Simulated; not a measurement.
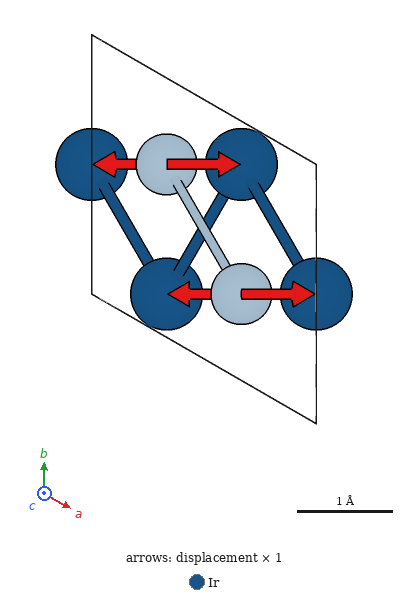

A relaxation of crystalline Ir (set up in P6_3/mmc). The starting structure is drawn faded, the final one solid; red arrows show the displacements, at their true length.

A ball-and-stick model of the cell of the calculation, seen along the c axis.

Theory: DFT r2SCAN, scalar-relativistic, plane waves, PAW. Set-up: plane-wave cutoff 500 eV; k-point mesh 12 × 12 × 4; occupations gaussian; smearing width 0.15 eV; no spin polarisation.

> What happened in the run?

The largest moves, 0.80 Å, are those of Ir atoms. The lattice vectors keep their values. Some distances before and after: Ir–Ir 3.850 → 2.678 Å, Ir–Ir 2.715 → 3.823 Å, Ir–Ir 2.715 → 3.670 Å, Ir–Ir 2.715 → 2.453 Å. New near contacts form, among them: Ir–Ir (3.85 → 2.68 Å). Near contacts open, among them: Ir–Ir (2.71 → 3.67 Å), Ir–Ir (2.71 → 3.82 Å). The space group (tolerance 0.01 Å) goes from P6_3/mmc (No. 194) to P-3m1 (No. 164).
